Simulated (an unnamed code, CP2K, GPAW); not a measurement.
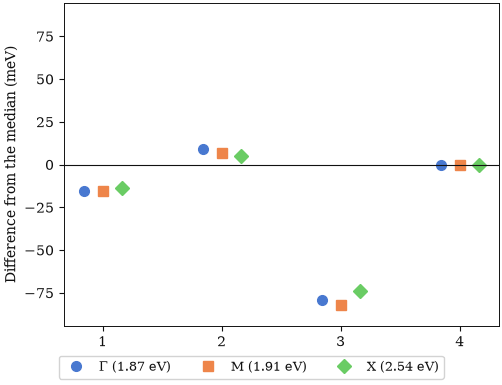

Lowest conduction level at each named k point, counted from the valence-band top at Γ, for rutile TiO2, space group P4_2/mnm, 6 atoms in the cell; a = 4.600 Å, c = 2.959 Å (tetragonal axes). Four runs by three programs used PBE (no spin polarisation, no spin-orbit coupling) on the same cell and 6×6×9 k mesh. The plot shows each result less the median of the plane-wave and all-electron runs, which the legend gives. The cell is at 5 GPa in GPAW.

The programs are the unnamed code, unnamed-code LAPW, CP2K and GPAW. Which number lies farthest out, and which program is it likely to be?

Answer. Number 3, off by −82 meV at M; it is CP2K (local basis). The numbers: 1 unnamed-code LAPW; 2 the unnamed code; 3 CP2K; 4 GPAW.

The plane-wave and all-electron programs (GPAW, the unnamed code and unnamed-code LAPW) agree within 25 meV at these points. CP2K departs by up to −82 meV (at M).

```csv
program,kind,valence electrons,Γ (eV),M (eV),X (eV)
unnamed-code LAPW,all-electron,–,1.858,1.894,2.523
unnamed code,plane waves,48,1.883,1.917,2.542
CP2K,local basis,48,1.795,1.828,2.463
GPAW,plane waves,48,1.874,1.910,2.537
```

Settings. all-electron LAPW, Fermi-Dirac smearing of 0.05 eV (unnamed code). PseudoDojo stringent (PBE files), 1252 eV cutoff, Fermi-Dirac smearing of 0.05 eV (unnamed code). POTENTIAL_UZH Ti GTH-PBE-q12, O GTH-PBE-q6; TZVP-MOLOPT-PBE-GTH basis, Fermi-Dirac smearing of 0.05 eV (CP2K 2026.2). GPAW PAW data sets (gpaw-data 1.2.1), 800 eV cutoff, Fermi-Dirac smearing of 0.05 eV (GPAW).

LDA, GGA and most meta-GGA functionals understate gaps. The cell is a database's computed one. CP2K: the basis of atomic orbitals isn't converged, which shifts gaps and empty levels.

Wall times with 6 atoms in the input: PBE single point in the unnamed code, 36 s on 4 threads; PBE band structure in the unnamed code, 47 s on 2 threads. They ran on various Arm Neoverse and Intel Xeon processors. The hosts were shared with other jobs. The unnamed code was a development build.
